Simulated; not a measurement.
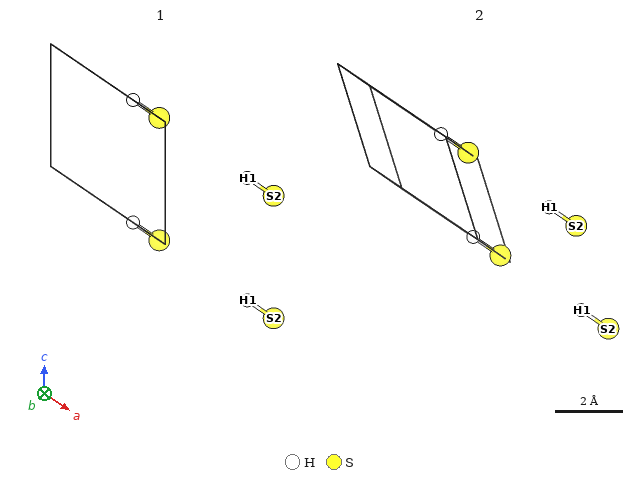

Two geometries of solid HS (a generated structure, set up in Imm2) (coarse preliminary run), drawn at one scale. One is the start of a relaxation, the other its converged end. Style: ball-and-stick. Shown: the cell of the calculation, repeated 2 × 1 × 1 with one cell outlined, along the b axis.

Theory: DFT PBE, scalar-relativistic, plane waves, PAW. Set-up: plane-wave cutoff 420 eV; k-point mesh 6 × 6 × 6; occupations gaussian; smearing width 0.1 eV; no spin polarisation; cell and atoms relaxed; force threshold 0.05 eV/Å; at most 60 steps.

Q: Which of the two is the end point?

A: Structure 2 is the relaxed one. Case: Cl → S on all its sites, cell and atoms relaxed. The largest moves relative to the cell, 0.13 Å, are those of H1 and S2. H1 goes along [1 1 0]. Largest moves by element: H 0.13 Å, S 0.13 Å. Cell: a = b = c 4.176 → 4.039 Å (−3.3 %), α 117.9° → 139.0°, β 117.7° → 138.4°, γ 93.8° → 59.8°. Volume −46.6 %. Near-neighbour distances that change, for instance: S2–S2 4.308 → 2.827 Å, S2–S2 (another image) 4.318 → 2.866 Å, H1–S2 1.310 → 1.356 Å. The space group, which depends on the tolerance, stays Imm2 (No. 44). The energy falls by 0.947 eV per cell of the calculation in 12 accepted moves (14 points after the start). Largest force component: 1.3 eV/Å at the start, 0.01 eV/Å at the end. The pressure goes from −0.12 to 0.04 GPa. The line search rejected the trial step at point 12 of the run, counted from 0. The SCF was repeated once at an unchanged geometry on a basis and grid sized afresh for the cell, which shifted the energy by 1.1 meV per cell of the calculation at most.

The PBE cell relaxation behind this (2 atoms in its input) took 38 s of wall time on one thread (processor not recorded). The program was a development build.
